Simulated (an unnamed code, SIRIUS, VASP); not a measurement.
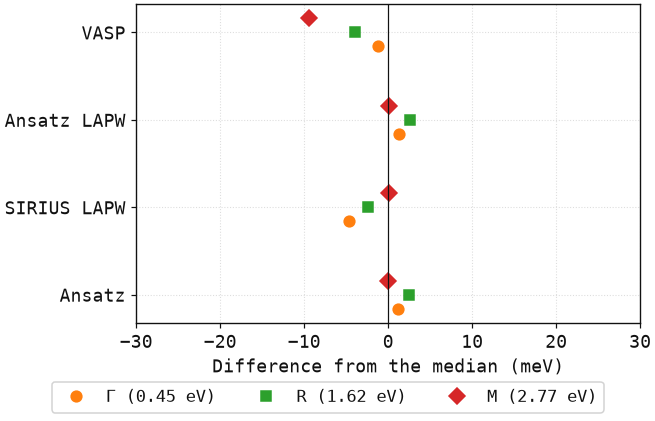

Lowest conduction level at each named k point, counted from the valence-band top at Γ, for Cd₂TeSe, space group P-4m2, 4 atoms in the cell; a = 4.500 Å, c = 6.326 Å (tetragonal axes). Four runs by three programs used PBE (no spin polarisation, no spin-orbit coupling) on the same cell and 6×6×4 k mesh. The plot shows each result less the median of the plane-wave and all-electron runs, which the legend gives.

Q: What spread should one expect between these programs?

A: The plane-wave and all-electron programs (unnamed code, SIRIUS LAPW, unnamed-code LAPW and VASP) agree within 10 meV at these points; their potentials differ as well, also in the shells treated as valence.

| program | kind | valence electrons | Γ (eV) | R (eV) | M (eV) |
| --- | --- | --- | --- | --- | --- |
| unnamed code | plane waves | 72 | 0.455 | 1.621 | 2.766 |
| SIRIUS LAPW | all-electron | – | 0.449 | 1.616 | 2.766 |
| unnamed-code LAPW | all-electron | – | 0.455 | 1.621 | 2.766 |
| VASP | plane waves | 36 | 0.453 | 1.615 | 2.757 |

Settings. Unnamed-code PAW, 420 eV cutoff, Fermi-Dirac smearing of 0.05 eV (unnamed code). all-electron FP-LAPW, Fermi-Dirac smearing of 0.05 eV (SIRIUS). all-electron LAPW, Fermi-Dirac smearing of 0.05 eV (unnamed code). VASP PAW PBE potentials, release 64 (Te, Cd, Se), 520 eV cutoff, Fermi-Dirac smearing of 0.05 eV (VASP 6.6.1).

Spin-orbit coupling is left out, which matters for Te and Se. LDA, GGA and most meta-GGA functionals understate gaps. The cell comes from a database of computed structures, and whether it is the stable form of this composition wasn't checked.

Wall times with 4 atoms in the input: PBE single point in the unnamed code, 8.6 s on 2 threads; PBE band structure in the unnamed code, 73 s on 2 threads. They ran on various Arm Neoverse and Intel Xeon processors. The times give a sense of scale. The hosts were shared with other jobs. The unnamed code was a development build.
